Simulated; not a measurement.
Here is a crystal structure:

```yaml
crystal:
  lattice:
    - [6.26043, 0.00000, 0.00000]
    - [0.00000, 6.26043, 0.00000]
    - [0.00000, 0.00000, 24.26043]
  atoms:
    - { symbol: Mo, position: [0.25000, 0.75000, 0.32894] }
    - { symbol: Mo, position: [0.25000, 0.25000, 0.32894] }
    - { symbol: Mo, position: [0.75000, 0.75000, 0.32894] }
    - { symbol: Mo, position: [0.75000, 0.25000, 0.32894] }
    - { symbol: Mo, position: [0.50000, 0.50000, 0.39345] }
    - { symbol: Mo, position: [0.50000, 0.00000, 0.39345] }
    - { symbol: Mo, position: [0.00000, 0.50000, 0.39345] }
    - { symbol: Mo, position: [0.00000, 0.00000, 0.39345] }
    - { symbol: Mo, position: [0.74860, 0.24984, 0.45745] }
    - { symbol: Mo, position: [0.75021, 0.75013, 0.45775] }
    - { symbol: Mo, position: [0.25064, 0.25033, 0.45758] }
    - { symbol: Mo, position: [0.24899, 0.74897, 0.45796] }
    - { symbol: Mo, position: [0.00161, 0.00527, 0.52301] }
    - { symbol: Mo, position: [0.99920, 0.49426, 0.52308] }
    - { symbol: Mo, position: [0.49786, 0.99637, 0.52380] }
    - { symbol: Mo, position: [0.50160, 0.50327, 0.52423] }
    - { symbol: Mo, position: [0.21261, 0.74053, 0.58540] }
    - { symbol: Mo, position: [0.28065, 0.26250, 0.58300] }
    - { symbol: Mo, position: [0.78887, 0.76255, 0.58306] }
    - { symbol: Mo, position: [0.71852, 0.23274, 0.58349] }
    - { symbol: O, position: [0.35928, 0.74622, 0.67106] }
    - { symbol: H, position: [0.45438, 0.87220, 0.66747] }
    - { symbol: H, position: [0.45552, 0.62114, 0.66916] }
```

Describe what this structure looks like.

Answer. Formula: Mo20H2O. It has 23 atoms to the cell (20 Mo, 2 H, 1 O).

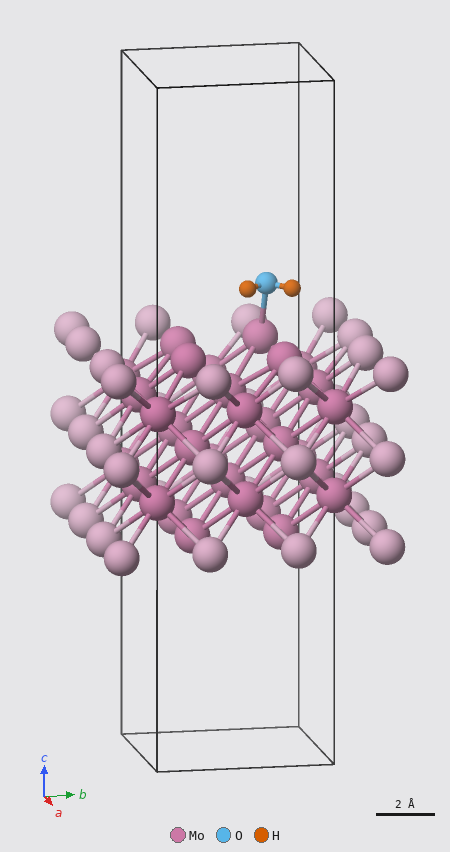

View slightly off an axis, drawn as a ball-and-stick model. The edges of the simulation cell are marked. Every bond is drawn to its end, so some atoms lie outside the box, in fainter colours.

The structure was taken from a structure as deposited in the Crystallography Open Database, from which, or from its relaxed cell, a slab was cut and an adsorbate added. The atoms were relaxed in a fixed cell with DFT PBE+D3(BJ), scalar-relativistic, plane waves, PAW, but for eight held in place.

Some atoms were held in place while the others relaxed, and force components of up to 1.1 eV/Å remain on the held ones.

Run time: the PBE+D3(BJ) relaxation behind this (23 atoms in its input) took 11 min of wall time on 4 threads of Arm Neoverse V2, with a peak memory of 3.2 GiB. Command: `dft run input.yaml --threads 4 --pin off --max-ram 10240MiB --backend cpu --events-out ev --progress --plain --runs-dir out`. The host was shared, so the time is rough. The program was a development build.
